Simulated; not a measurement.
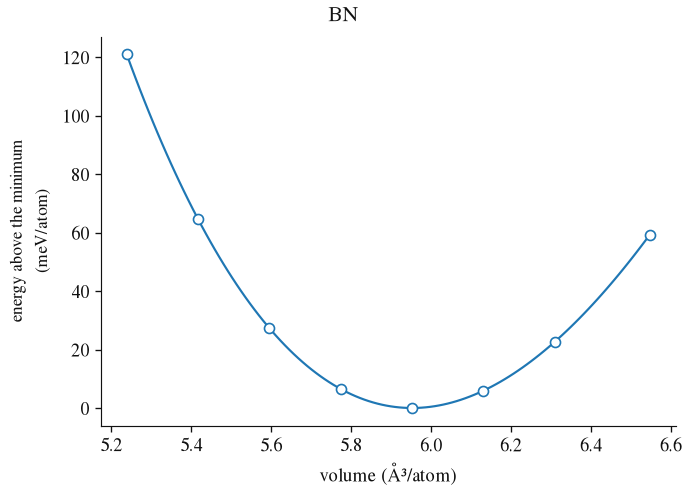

The figure shows the energy above the minimum against volume for BN, space group F-43m (No. 216).

Starting cell:
```yaml
crystal:
  lattice:
    - [0.00000, 1.81235, 1.81235]
    - [1.81235, 0.00000, 1.81235]
    - [1.81235, 1.81235, 0.00000]
  atoms:
    - { symbol: B, position: [0.00000, 0.00000, 0.00000] }
    - { symbol: N, position: [0.75000, 0.75000, 0.75000] }
```

Method: third-order Birch-Murnaghan fit to density functional energies at scaled volumes of the given relaxed cell, shape and atoms relaxed at each volume (as far as symmetry leaves them free); energies count from the fitted minimum; plane waves with PAW datasets, Γ-centred k mesh. Level: PBE, no spin polarisation.

- wave cutoff: 420 eV
- k mesh: 12×12×12
- occupations: Gaussian
- smearing width: 0.02 eV

This calculation gives: equilibrium volume 5.95 Å³/atom and bulk modulus 371 GPa.

Now B is replaced by Ga on all its sites, which gives GaN in the same structure. The second calculation uses k mesh 10×10×10. Predict the effect.

The equilibrium volume rises from 5.95 to 11.76 Å³/atom (+98 %) and the bulk modulus falls from 371 to 172 GPa (−54 %).

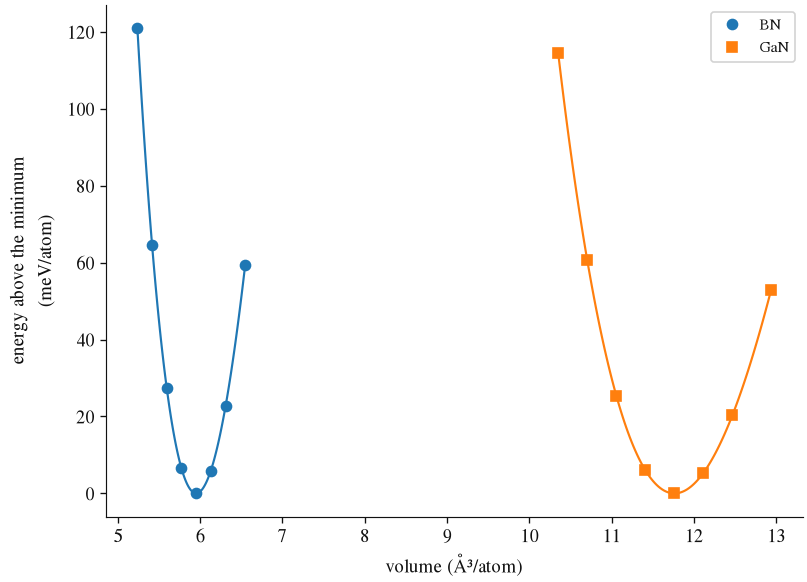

The two results together.

V0 and the bulk modulus come from third-order Birch–Murnaghan fits.

Wall times with 2 atoms in the input, where recorded: PBE single point (14 runs), 0.96 to 1.9 s each; PBE cell relaxation (2 runs), 5 to 12 s each. They ran on one thread of Arm Neoverse V1 or Arm Neoverse V2. The times give a sense of scale, and aren't a controlled comparison. The hosts were shared with other jobs. The program was a development build.
